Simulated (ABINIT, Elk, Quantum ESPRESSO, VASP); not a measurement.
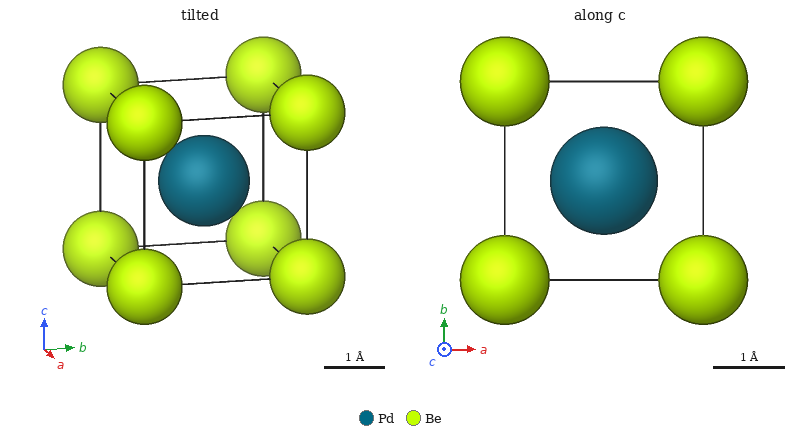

BePd, caesium chloride (CsCl, B2) type, space group Pm-3m (No. 221), a = 2.813 Å, b = 2.813 Å, c = 2.813 Å, α = 90.00°, β = 90.00°, γ = 90.00° (11.13 Å³/atom). Shown here is a spheres-only view of the crystal, taken slightly off an axis and along the c axis. The wireframe shows the conventional unit cell. The cell is a structure as deposited in the Crystallography Open Database.

The cell was scaled uniformly, at fixed shape and fractional positions, in four programs or potential sets. Alike in all runs: functional PBE; k mesh 9 × 9 × 9 on the run's cell of 2 atoms; occupations fermi-dirac, width 0.05 eV; no spin polarisation; no spin-orbit coupling.

Energies from ABINIT (JTH PAW PBE v2.0):

| volume (Å³/atom) | E − E(lowest point) (meV/atom) |
| --- | --- |
| 10.462 | 41.03 |
| 10.684 | 21.56 |
| 10.907 | 8.74 |
| 11.130 | 1.74 |
| 11.352 | 0.00 |
| 11.575 | 2.70 |
| 11.797 | 9.66 |

Question: Fit a third-order Birch-Murnaghan equation of state to these points.

Answer: V0 = 11.32 Å³/atom (a0 = 2.829 Å), B0 = 171 GPa and B0′ = 5.1. V0 lies 1.7 % above the volume of the cell as given.

The same fit in all programs:

| program | V0 (Å³/atom) | a0 (Å) | B0 (GPa) | B0′ |
| --- | --- | --- | --- | --- |
| ABINIT (JTH PAW PBE v2.0) | 11.32 | 2.829 | 171 | 5.1 |
| Elk (all-electron) | 11.31 | 2.828 | 175 | 4.6 |
| Quantum ESPRESSO (SSSP 1.3 efficiency) | 11.32 | 2.829 | 175 | 4.6 |
| VASP (PBE potentials, release 64 Pd, Be) | ? | ? | ? | ? |

Question: Estimate the row of VASP (PBE potentials, release 64 Pd, Be).

Answer: V0 = 11.31 Å³/atom, a0 = 2.828 Å, B0 = 175 GPa and B0′ = 4.6. The other rows span 11.31 to 11.32 Å³/atom and 171 to 175 GPa.

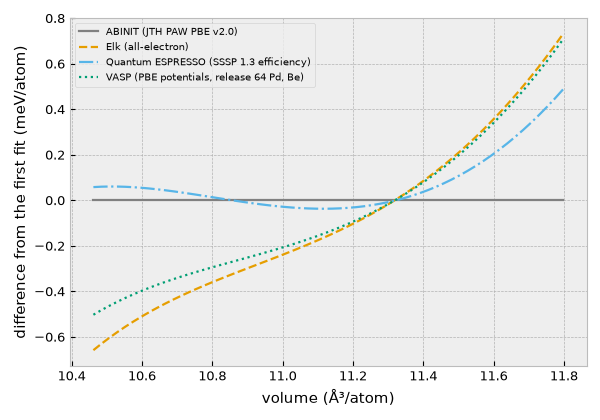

Each fitted curve, counted from its own minimum, less that of ABINIT (JTH PAW PBE v2.0). With one functional throughout, the spread comes from potentials, basis sets and numerical settings; B0′ is uncertain by a few tenths over so narrow a range.

Wall times with 2 atoms in the input: PBE equation of state in Quantum ESPRESSO, 74 s on one thread. Each time covers all that its run computed. The hosts were shared with other jobs. Quantum ESPRESSO was version 7.5.
